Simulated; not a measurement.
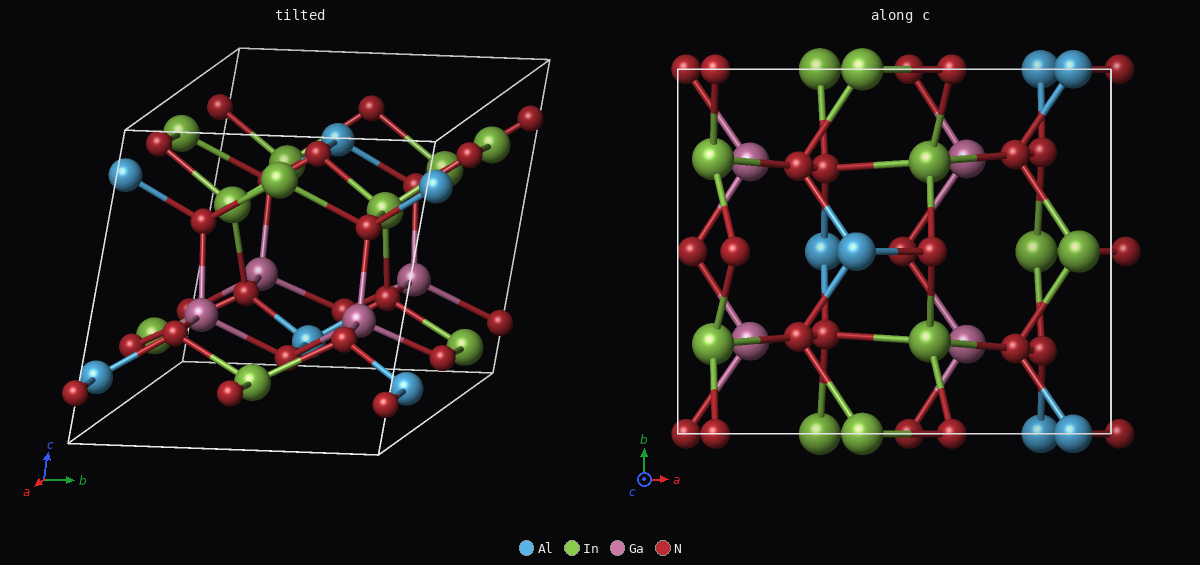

A ball-and-stick rendering, viewed slightly off an axis and along the c axis. The frame is the conventional unit cell; atoms at its boundary are shown with their periodic copies.

Edges and angles: a = 10.827 Å, b = 6.673 Å, c = 7.905 Å, α = 90.00°, β = 132.90°, γ = 90.00°.

The composition is AlIn2GaN4.

What are the crystal system and the lattice centring?

Base-centred monoclinic.

What lies around Ga?

Four N in a tetrahedral arrangement at about 2.0 to 2.1 Å.

Does the bonding give isolated units, chains, sheets or a framework?

The bonds build a three-dimensional framework.

The structure comes from a structure listed in the Materials Project, with elements exchanged, so it need not be a known form of the compound. The final geometry of a relaxation with DFT PBEsol, scalar-relativistic, plane waves, PAW is shown.

Timing: the PBEsol cell relaxation behind this (16 atoms in its input) took 4.9 min on 2 threads of AMD EPYC 9R45 (Zen 5), with a peak memory of 1.9 GiB. The host was shared, so the time is rough. The program was a development build.
